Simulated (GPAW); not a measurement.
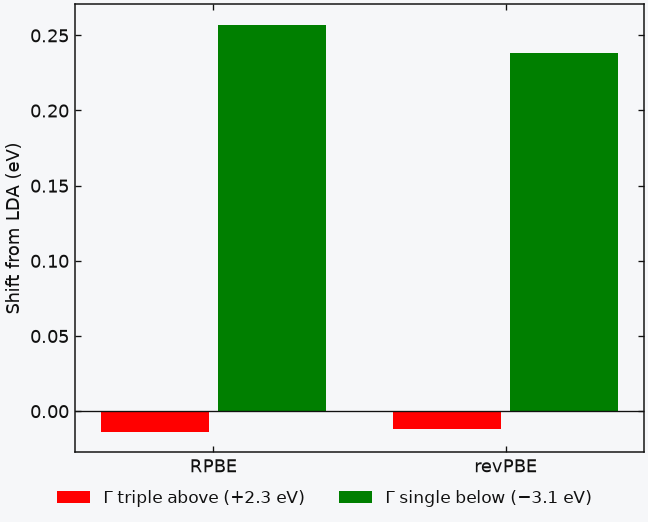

Levels near the Fermi level of fluorite-type PtSn$_{2}$, space group Fm-3m, 3 atoms in the primitive cell (cubic a = 6.425 Å), a metal, by three methods on one cell, as shifts from LDA. Each level is counted from the Fermi level of its run and named by k point, degeneracy (spin aside) and side; the legend gives its LDA energy.

### Which method departs most from LDA, and how?

RPBE (and revPBE nearly alike): it moves Γ triple above by −0.01 eV and Γ single below by +0.26 eV.

| method | Γ triple above (eV) | Γ single below (eV) |
| --- | --- | --- |
| LDA | 2.32 | −3.11 |
| RPBE | 2.31 | −2.86 |
| revPBE | 2.31 | −2.88 |

Settings. LDA: the program's PAW data sets (release 1.2.1) made for this functional, 7×7×7 k mesh, 600 eV cutoff, Fermi-Dirac smearing of 0.05 eV (GPAW 26.7.0). RPBE: the program's PAW data sets (release 1.2.1) made for this functional, 7×7×7 k mesh, 600 eV cutoff, Fermi-Dirac smearing of 0.05 eV (GPAW 26.7.0). revPBE: the program's PAW data sets (release 1.2.1) made for this functional, 7×7×7 k mesh, 600 eV cutoff, Fermi-Dirac smearing of 0.05 eV (GPAW). No run carries moments or holds spin-orbit coupling.

Spin-orbit coupling is left out, which matters for Pt and Sn. The k mesh is thin for a metal, so its Fermi level is uncertain. The Fermi levels are those of this mesh and smearing.

Wall-clock times with 3 atoms in the input: revPBE single point, 20 s on one thread of AMD EPYC 9R45 (Zen 5); RPBE single point, 20 s on one thread of AMD EPYC 9R45 (Zen 5); LDA band structure, 2.5 min on one thread of Arm Neoverse V2. This isn't a like-for-like benchmark. The hosts were shared, so the times are rough.
